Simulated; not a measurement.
```
CELL_PARAMETERS angstrom
7.67326 0.00000 0.00000
0.00000 7.67326 0.00000
0.00000 0.00000 7.67326
ATOMIC_POSITIONS crystal
Rb 0.25000 0.25000 0.25000
Rb 0.75000 0.75000 0.25000
Rb 0.75000 0.25000 0.75000
Rb 0.25000 0.75000 0.75000
Rb 0.75000 0.25000 0.25000
Rb 0.25000 0.75000 0.25000
Rb 0.25000 0.25000 0.75000
Rb 0.75000 0.75000 0.75000
S 0.00000 0.00000 0.00000
S 0.50000 0.50000 0.00000
S 0.50000 0.00000 0.50000
S 0.00000 0.50000 0.50000
```

Space group Fm-3m.

Computed with DFT PBEsol, scalar-relativistic, plane waves, PAW.

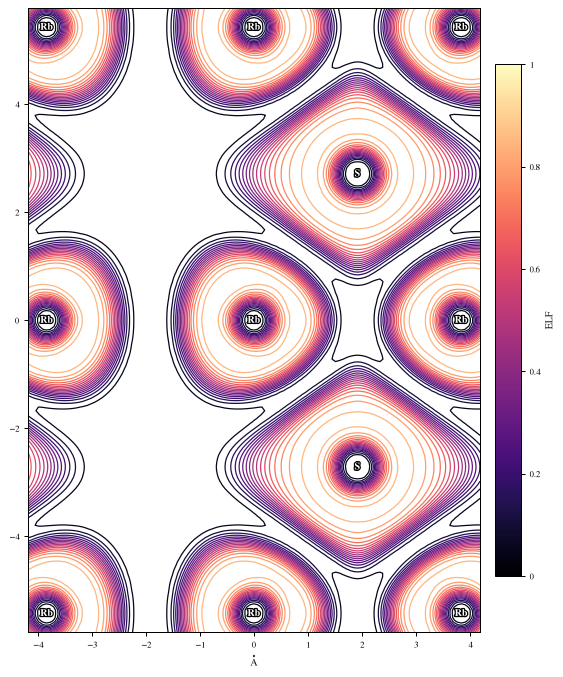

Rb₂S. Electron localisation function on the (011) plane of the conventional cell.

Question: What do the fields say about this system?

Answer: The section cuts through Rb and S sites.
Rb–S (3.32 Å): the ELF peaks at about 0.85 in the valence shell of S, 0.9 Å from its nucleus, and drops to about 0.05 between the two atoms; a largely ionic contact.
The features right at Rb lie inside the PAW spheres, where the map follows smoothed inner orbitals and isn't to be read closely.

Question: Does the calculation make it a metal, or give it a gap?

Answer: It is gapped, with a Kohn–Sham gap of 2.0 eV on the k-point mesh (the band edges may lie off the mesh, which would make the gap smaller).

Timing: the PBEsol single point behind this (3 atoms in its input) took 1.9 s on one thread of Intel Xeon 6975P-C (Granite Rapids), with a peak memory of 0.44 GiB. The command was `dft run input.yaml --threads 1 --pin off --max-ram 2048MiB --backend cpu --events-out ev --progress --plain --runs-dir out`. The host was shared, and the program was a development build.
